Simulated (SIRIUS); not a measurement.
# TaN (P-6m2) in SIRIUS: equation of state

How stiff is TaN in PBEsol, and what volume does it want? The cell is scaled to several volumes.

All numbers are computed with SIRIUS 7.10.0; they aren't measurements. Logs are shortened: lines on timing, memory, paths and dates and some standing lists are left out, and cuts for length are marked. The log counts tension as positive stress, the text compression.

## (1) The crystal as given

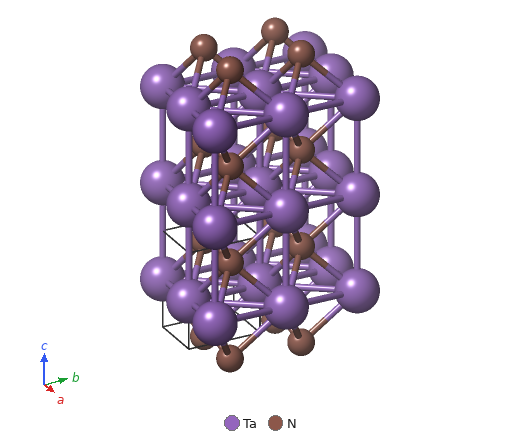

The structure, seen slightly off an axis (tantalum purple, nitrogen brown).

## (2) Single point, PBEsol, 10.13 Å³/atom (volume scaled by 0.94)

sirius.json reads:

```json
{
  "control": {
    "processing_unit": "cpu",
    "verbosity": 2,
    "num_bands_to_print": 16,
    "print_forces": true,
    "print_stress": true
  },
  "parameters": {
    "electronic_structure_method": "pseudopotential",
    "xc_functionals": ["XC_GGA_X_PBE_SOL", "XC_GGA_C_PBE_SOL"],
    "gk_cutoff": 9.2,
    "pw_cutoff": 18.4,
    "ngridk": [10, 10, 9],
    "shiftk": [0, 0, 0],
    "smearing": "fermi_dirac",
    "smearing_width": 0.0018374661,
    "num_bands": 16,
    "num_mag_dims": 0,
    "num_dft_iter": 100,
    "energy_tol": 1e-08,
    "density_tol": 1e-06
  },
  "iterative_solver": {
    "type": "davidson",
    "min_tolerance": 1e-09,
    "tolerance_scale": [0.1, 0.25]
  },
  "mixer": {
    "type": "anderson",
    "beta": 0.7,
    "max_history": 8
  },
  "settings": {
    "tol_ne": 1e-10,
    "pseudo_grid_cutoff": 6.5
  },
  "unit_cell": {
    "lattice_vectors": [
      [5.438677116289, 0.0, 0.0],
      [-2.719338558145, 4.710032545708, 0.0],
      [0.0, 0.0, 5.336863895898]
    ],
    "atom_coordinate_units": "lattice",
    "atom_types": ["Ta", "N"],
    "atom_files": {
      "N": "N.json",
      "Ta": "Ta.json"
    },
    "atoms": {
      "Ta": [
        [0.0, 0.0, 0.5]
      ],
      "N": [
        [0.6666666667, 0.3333333333, 0.0]
      ]
    }
  }
}
```

Potentials or basis: PseudoDojo 0.4.1 PBEsol standard (scalar relativistic).

Run with:

```
upf_to_json N.upf
upf_to_json Ta.upf
OMP_NUM_THREADS=1 sirius.scf --input=sirius.json --output=out.json --task=0
```

What it wrote:

```text
[info] SIRIUS version : 7.10.0
[info] number of MPI ranks           : 1
[info] MPI grid                      : 1 1
[info] maximum number of OMP threads : 1
[fft] FFT context for density and potential
[fft] =====================================
[fft]   comm size                             : 1
[fft]   plane wave cutoff                     : 18.4
[fft]   grid size                             : 36 36 36   total : 46656
[fft]   grid limits                           : -17 18   -17 18   -17 18
[fft]   number of G-vectors within the cutoff : 7210
[fft]   local number of G-vectors             : 7210
[fft]   number of G-shells                    : 774
[fft] FFT context for coarse grid
[fft] =====================================
[fft]   comm size                             : 1
[fft]   plane wave cutoff                     : 18.4
[fft]   grid size                             : 36 36 36   total : 46656
[fft]   grid limits                           : -17 18   -17 18   -17 18
[fft]   number of G-vectors within the cutoff : 7210
[fft]   local number of G-vectors             : 7210
[fft]   number of G-shells                    : 774
[unit cell] lattice vectors
[unit cell]   a1 :       5.4386771163      0.0000000000      0.0000000000
[unit cell]   a2 :      -2.7193385581      4.7100325457      0.0000000000
[unit cell]   a3 :       0.0000000000      0.0000000000      5.3368638959
[unit cell] reciprocal lattice vectors
[unit cell]   b1 :       1.1552782364      0.6670002008     -0.0000000000
[unit cell]   b2 :       0.0000000000      1.3340004015      0.0000000000
[unit cell]   b3 :       0.0000000000     -0.0000000000      1.1773178836
[unit cell] unit cell volume :       136.71095330 [a.u.^3]
[unit cell] 1/sqrt(omega)    :         0.08552604
[unit cell] MT volume        :         0.00000000 ( 0.00%)
[unit cell] IT volume        :       136.71095330 (100.00%)
[unit cell] number of atom types : 2
[unit cell] type id : 0 symbol : Ta mt_radius :  14.310000 num_atoms : 1
[unit cell] type id : 1 symbol :  N mt_radius :  10.570000 num_atoms : 1
[unit cell] total number of atoms : 2
[unit cell] number of symmetry classes : 2
[unit cell] number of PAW atoms : 0
[unit cell] atom id  type id  class id             position                      vector_field
[unit cell] ------------------------------------------------------------------------------------------
[unit cell]      0        0        0      0.00000   0.00000   0.50000      0.00000   0.00000   0.00000
[unit cell]      1        1        1      0.66667   0.33333   0.00000      0.00000   0.00000   0.00000
[unit cell] atom id         position (Cartesian, a.u.)
[unit cell] ---------------------------------------------
[unit cell]      0       0.000000    0.000000    2.668432
[unit cell]      1       2.719339    1.570011    0.000000
[unit cell] class id : 0 atom id : 0
[unit cell] class id : 1 atom id : 1
[unit cell] minimum bond length:     4.120712
[unit cell] total number of pseudo wave-functions: 14
[sym] space group number   : 187
[sym] international symbol : P-6m2
[sym] Hall symbol          : P -6 2
[sym] space group transformation matrix :
[sym]   1.0000  0.0000  0.0000
[sym]   0.0000  1.0000  0.0000
[sym]   0.0000  0.0000  1.0000
[sym] space group origin shift :
[sym]   0.0000  0.0000  0.0000
[sym] number of space group operations  : 12
[sym] number of magnetic group operations : 12
[sym] metric tensor error: 1.9708e-10
[sym] rotation matrix error: 7.6936e-12
[sym] symmetry operations
[... list of symmetry operations ...]
[atom type] label          : Ta
[atom type] --------------------------------------------------------------------------------
[atom type] symbol         : Ta
[atom type] name           :
[atom type] zn             : 13
[... 269 lines left out ...]
[find] Hartree energy of density residual : 3.477092657236e-12
[find] bands are converged : true
[find] iterative solver converged : false
[find] +------------------------------+
[find] | SCF iteration  11 out of 100|
[find] +------------------------------+
[diagonalize] iterative solver tolerance (occupied, empty): 2.12716e-09 2.12716e-09
[diagonalize] average number of iterations: 2.71429
[diagonalize] Lowest band energies
[diagonalize] ik:    0   -1.725311   -0.487307   -0.476596   -0.476596    0.115979    0.605677    0.605677    0.618404    0.673463    0.881645    0.926136    0.926136    0.944193    0.944193    1.274569    1.399181
[diagonalize] ik:    1   -1.724957   -0.486671   -0.481559   -0.477638    0.124452    0.583243    0.612067    0.629961    0.661663    0.907725    0.911304    0.927402    0.939865    0.954636    1.274107    1.415100
[diagonalize] ik:    2   -1.724027   -0.494064   -0.484995   -0.480338    0.146812    0.540903    0.628151    0.634979    0.652969    0.876987    0.929065    0.934659    0.970822    0.974295    1.275577    1.437094
[diagonalize] ik:    3   -1.722872   -0.508659   -0.483618   -0.482902    0.175299    0.501559    0.607425    0.646182    0.664956    0.874490    0.916638    0.953747    0.986272    1.024836    1.292209    1.435801
[diagonalize] ik:    4   -1.721933   -0.519865   -0.486226   -0.481191    0.199684    0.475174    0.587972    0.654423    0.658719    0.907219    0.915908    0.981300    0.988406    1.058460    1.278706    1.378488
[diagonalize] ...
[diagonalize] ik:   65   -1.719302   -0.516224   -0.513918   -0.485161    0.194433    0.499670    0.523272    0.597211    0.764909    0.947058    0.991501    1.020928    1.064821    1.188489    1.255964    1.291912
[diagonalize] ik:   66   -1.720038   -0.518826   -0.504023   -0.485025    0.200996    0.508771    0.522808    0.618398    0.723039    0.925441    0.936443    0.989674    1.039173    1.198261    1.293509    1.307102
[diagonalize] ik:   67   -1.719302   -0.516238   -0.509308   -0.490280    0.196592    0.490324    0.522290    0.621841    0.748679    0.950292    0.978344    1.022220    1.064080    1.190487    1.244645    1.294213
[diagonalize] ik:   68   -1.719020   -0.515230   -0.511152   -0.492434    0.195058    0.479255    0.524995    0.622996    0.766953    0.960308    0.992811    1.035164    1.072648    1.169473    1.239940    1.276365
[diagonalize] ik:   69   -1.718913   -0.514858   -0.507145   -0.498245    0.195802    0.467161    0.532680    0.632627    0.767235    0.966379    0.982896    1.044960    1.073703    1.156952    1.243249    1.275371
[find] Charges and magnetic moments
[find] --------------------------------------------------------------------------------
[find] total charge          : 18.000000
[find] Energy
[find] --------------------------------------------------------------------------------
[find] valence_eval_sum               :      -1.23274817
[find] <rho|V^{XC}>                   :     -13.74210813
[find] <rho|E^{XC}>                   :     -17.85745878
[find] <mag|B^{XC}>                   :       0.00000000
[find] <rho|V^{H}>                    :      14.73035842
[find] one-electron contribution      :      -2.22099846 (Ha),      -4.44199692 (Ry)
[find] hartree contribution           :       7.36517921
[find] xc contribution                :     -17.85745878
[find] ewald contribution             :     -62.80123261
[find] PAW contribution               :       0.00000000
[find] smearing (-TS)                 :      -0.00001006
[find] SCF correction                 :       0.00000160
[find] Total energy                   :     -75.51450903 (Ha),    -151.02901806 (Ry)
[find] Free energy (E-TS)             :     -75.51451910 (Ha),    -151.02903819 (Ry)
[find] band gap (eV)                  :       0.00000000
[find] Efermi                         :       0.78579575
[find] iteration : 11, RMS : 6.381305075006e-08, energy difference : 2.715694336075e-11
[find] Hartree energy of density residual : 1.456219885016e-13
[find] bands are converged : true
[find] iterative solver converged : true
[find] converged after 12 SCF iterations!
[find] Charges and magnetic moments
[find] --------------------------------------------------------------------------------
[find] total charge          : 18.000000
[find] Energy
[find] --------------------------------------------------------------------------------
[find] valence_eval_sum               :      -1.23274817
[find] <rho|V^{XC}>                   :     -13.74210813
[find] <rho|E^{XC}>                   :     -17.85745878
[find] <mag|B^{XC}>                   :       0.00000000
[find] <rho|V^{H}>                    :      14.73035842
[find] one-electron contribution      :      -2.22099846 (Ha),      -4.44199692 (Ry)
[find] hartree contribution           :       7.36517921
[find] xc contribution                :     -17.85745878
[find] ewald contribution             :     -62.80123261
[find] PAW contribution               :       0.00000000
[find] smearing (-TS)                 :      -0.00001006
[find] SCF correction                 :       0.00000160
[find] Total energy                   :     -75.51450903 (Ha),    -151.02901806 (Ry)
[find] Free energy (E-TS)             :     -75.51451910 (Ha),    -151.02903819 (Ry)
[find] band gap (eV)                  :       0.00000000
[find] Efermi                         :       0.78579575
[ground_state] === stress tensor components [kbar] ===
[ground_state] === stress_kin ===
[ground_state] -35282.812452   -0.000000   -0.000000
[ground_state]    -0.000000-35282.812452    0.000000
[ground_state]    -0.000000    0.000000-34701.991711
[ground_state] === stress_har ===
[ground_state] -4591.148229   -0.000000   -0.000000
[ground_state]    -0.000000-4591.148229   -0.000000
[ground_state]    -0.000000   -0.000000-6668.008138
[ground_state] === stress_ewald ===
[ground_state] 46839.141252    0.000000   -0.000000
[ground_state]     0.00000046839.141252   -0.000000
[ground_state]    -0.000000   -0.00000041473.712810
[ground_state] === stress_vloc ===
[ground_state] -4155.059268   -0.000000    0.000000
[ground_state]    -0.000000-4155.059268   -0.000000
[ground_state]     0.000000   -0.000000 2689.156996
[ground_state] === stress_xc ===
[ground_state] -8732.269679   -0.000000    0.000000
[ground_state]    -0.000000-8732.269679    0.000000
[ground_state]     0.000000    0.000000-8732.485130
[ground_state] === stress_core ===
[ground_state] 17786.302850    0.000000    0.000000
[ground_state]     0.00000017786.302850   -0.000000
[ground_state]     0.000000   -0.00000017785.020780
[ground_state] === stress_nonloc ===
[ground_state] -12044.674143   -0.000000    0.000000
[ground_state]    -0.000000-12044.674142    0.000000
[ground_state]     0.000000    0.000000-12050.294942
[ground_state] === stress_us_nl ===
[ground_state] -12044.674143   -0.000000    0.000000
[ground_state]    -0.000000-12044.674142    0.000000
[ground_state]     0.000000    0.000000-12050.294942
[ground_state] === stress_total ===
[ground_state]  -180.519669   -0.000000   -0.000000
[ground_state]    -0.000000 -180.519669    0.000000
[ground_state]    -0.000000    0.000000 -204.889335
[ground_state] ==== total Forces in Ha/bohr =====
[ground_state] atom:    0, force:      -0.0000000      0.0000000      0.0000000
[ground_state] atom:    1, force:      -0.0000000     -0.0000000      0.0000000
[ground_state] ==== ultrasoft contribution from Qij =====
[ground_state] atom:    0, force:       0.0000000      0.0000000      0.0000000
[ground_state] atom:    1, force:       0.0000000      0.0000000      0.0000000
[ground_state] ==== non-local contribution from Beta-projector =====
[ground_state] atom:    0, force:      -0.0000000      0.0000000      0.0000000
[ground_state] atom:    1, force:       0.0000000      0.0000000      0.0000000
[ground_state] ==== contribution from local potential =====
[ground_state] atom:    0, force:       0.0000000      0.0000000      0.0000000
[ground_state] atom:    1, force:       0.0000000      0.0000000      0.0000000
[ground_state] ==== contribution from core density =====
[ground_state] atom:    0, force:       0.0000000      0.0000000      0.0000000
[ground_state] atom:    1, force:      -0.0000000      0.0000000      0.0000000
[ground_state] ==== Ewald forces from ions =====
[ground_state] atom:    0, force:      -0.0000000      0.0000000      0.0000000
[ground_state] atom:    1, force:      -0.0000000     -0.0000000      0.0000000
[~DFT_ground_state] local op. applied: 30907
[~DFT_ground_state] evp. work count: 7808.83
[~DFT_ground_state] number of iterative solver steps: 2304
```

It took 48 s on 1 thread of Arm Neoverse V1, shared host; peak memory 0.37 GiB.

What came out:

| Property | Result |
| --- | --- |
| Free energy | -2054.8547 eV |
| Pressure | 18.9 GPa |
| Band gap on the k mesh | none (metal or under the smearing width) |

## (3) Single point, PBEsol, 10.34 Å³/atom (volume scaled by 0.96)

Changes to sirius.json since step 2:

```diff
@@ -39,5 +39,5 @@
     "lattice_vectors": [
-      [5.438677116289, 0.0, 0.0],
-      [-2.719338558145, 4.710032545708, 0.0],
-      [0.0, 0.0, 5.336863895898]
+      [5.476978921398, 0.0, 0.0],
+      [-2.738489460699, 4.743202881728, 0.0],
+      [0.0, 0.0, 5.37444868279]
     ],
```

Potentials or basis: PseudoDojo 0.4.1 PBEsol standard (scalar relativistic).

Run with:

```
upf_to_json N.upf
upf_to_json Ta.upf
OMP_NUM_THREADS=1 sirius.scf --input=sirius.json --output=out.json --task=0
```

It took 47 s on 1 thread of Arm Neoverse V1, shared host; peak memory 0.37 GiB.

Results (log left out):

```
Free energy            : -2054.8934 eV
Pressure               : 10.0 GPa
Band gap on the k mesh : none (metal or under the smearing width)
```

## (4) Single point, PBEsol, 10.56 Å³/atom (volume scaled by 0.98)

Changes to sirius.json since step 3:

```diff
@@ -39,5 +39,5 @@
     "lattice_vectors": [
-      [5.476978921398, 0.0, 0.0],
-      [-2.738489460699, 4.743202881728, 0.0],
-      [0.0, 0.0, 5.37444868279]
+      [5.51475238346, 0.0, 0.0],
+      [-2.757376191635, 4.775915659496, 0.0],
+      [0.0, 0.0, 5.411515017462]
     ],
```

Run with:

```
upf_to_json N.upf
upf_to_json Ta.upf
OMP_NUM_THREADS=1 sirius.scf --input=sirius.json --output=out.json --task=0
```

Wall time 48 s (1 thread of Arm Neoverse V1, shared host); peak memory 0.37 GiB.

The run converged. Its results:

```yaml
Free_energy: -2054.9094 eV
Pressure: 2.0 GPa
Band_gap_on_the_k_mesh: none (metal or under the smearing width)
```

## (5) Single point, PBEsol, 10.99 Å³/atom (volume scaled by 1.02)

Changes to sirius.json since step 4:

```diff
@@ -39,5 +39,5 @@
     "lattice_vectors": [
-      [5.51475238346, 0.0, 0.0],
-      [-2.757376191635, 4.775915659496, 0.0],
-      [0.0, 0.0, 5.411515017462]
+      [5.588784739338, 0.0, 0.0],
+      [-2.794392369574, 4.840029560475, 0.0],
+      [0.0, 0.0, 5.484161471632]
     ],
```

Run with:

```
upf_to_json N.upf
upf_to_json Ta.upf
OMP_NUM_THREADS=1 sirius.scf --input=sirius.json --output=out.json --task=0
```

It took 50 s on 1 thread of Arm Neoverse V1, shared host; peak memory 0.39 GiB.

It converged, with:

| Item | Value |
| --- | --- |
| Free energy | -2054.8824 eV |
| Pressure | -11.6 GPa |
| Band gap on the k mesh | none (metal or under the smearing width) |

## (6) Single point, PBEsol, 11.21 Å³/atom (volume scaled by 1.04)

Changes to sirius.json since step 5:

```diff
@@ -39,5 +39,5 @@
     "lattice_vectors": [
-      [5.588784739338, 0.0, 0.0],
-      [-2.794392369574, 4.840029560475, 0.0],
-      [0.0, 0.0, 5.484161471632]
+      [5.625076566167, 0.0, 0.0],
+      [-2.812538283083, 4.871459204566, 0.0],
+      [0.0, 0.0, 5.519773907526]
     ],
```

Potentials or basis: PseudoDojo 0.4.1 PBEsol standard (scalar relativistic).

Run with:

```
upf_to_json N.upf
upf_to_json Ta.upf
OMP_NUM_THREADS=1 sirius.scf --input=sirius.json --output=out.json --task=0
```

Run time: 51 s. Hardware: 1 thread of Arm Neoverse V1, shared host; peak memory 0.38 GiB.

It converged, with:

```yaml
Free_energy: -2054.8434 eV
Pressure: -17.3 GPa
Band_gap_on_the_k_mesh: none (metal or under the smearing width)
```

[end of part 1 of 2]
